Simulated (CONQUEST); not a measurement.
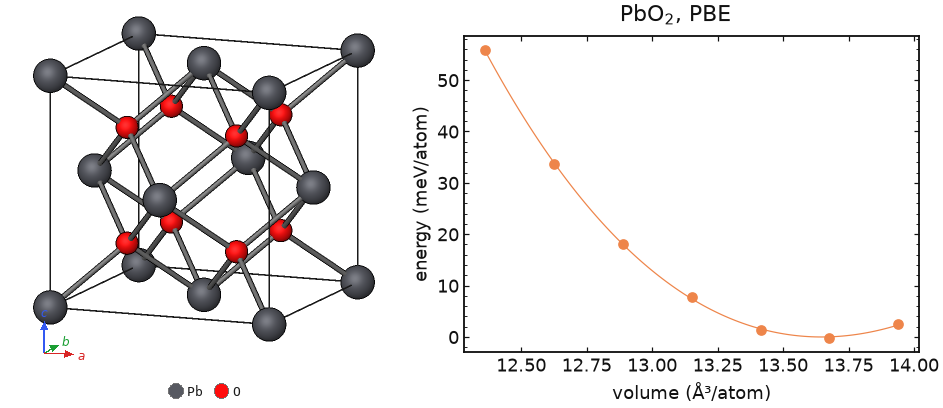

Plotted: energy against volume for PbO₂, space group Fm-3m (No. 225). The conventional cell is drawn beside the plot.

Starting cell:
```xyz
6
Lattice="3.8212 0.0000 0.0000 0.0000 3.8212 0.0000 0.0000 0.0000 5.4040" Properties=species:S:1:pos:R:3 pbc="T T T"
Pb    0.0000    0.0000    0.0000
Pb    1.9106    1.9106    2.7020
O     0.0000    1.9106    1.3510
O     1.9106    0.0000    4.0530
O     0.0000    1.9106    4.0530
O     1.9106    0.0000    1.3510
```

Calculation (CONQUEST 1.3): DFT in numerical atomic orbitals with pseudopotentials, no spin polarisation; energies at scaled volumes of the given cell, shape and fractions fixed, counted from the fit's minimum, third-order Birch-Murnaghan fit. Level: PBE.

```csv
setting,value
k mesh,7×7×5
occupations,Fermi–Dirac
smearing width,0.05 eV
potentials,PseudoDojo NC PBE
program settings,"basis DZP, grid points 40,40,60"
```

This calculation gives: equilibrium volume 13.65 Å³/atom and bulk modulus 124 GPa.

Now the level changes from PBE to revPBE. The second calculation uses k mesh 5×5×3 and smearing width 0.027 eV. What happens?

The equilibrium volume rises from 13.65 to 13.87 Å³/atom (+1.6 %) and the bulk modulus falls from 124 to 117 GPa (−5.6 %).

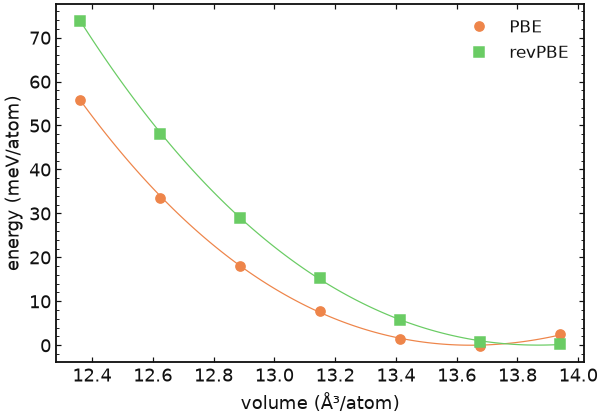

The two results together.

For PBE, limits of the calculation: spin-orbit coupling left out, heavy elements.

For revPBE, limits of the calculation: potential of other functional; spin-orbit coupling left out, heavy elements.

V0 and the bulk modulus come from third-order Birch–Murnaghan fits.

Wall times: revPBE equation of state, 6.2 min on one thread of Intel Xeon Platinum 8488C (Sapphire Rapids); PBE equation of state, 14 min on one thread of Intel Xeon Platinum 8259CL (Skylake/Cascade Lake). The times give a sense of scale, and aren't a controlled comparison. The hosts were shared with other jobs.
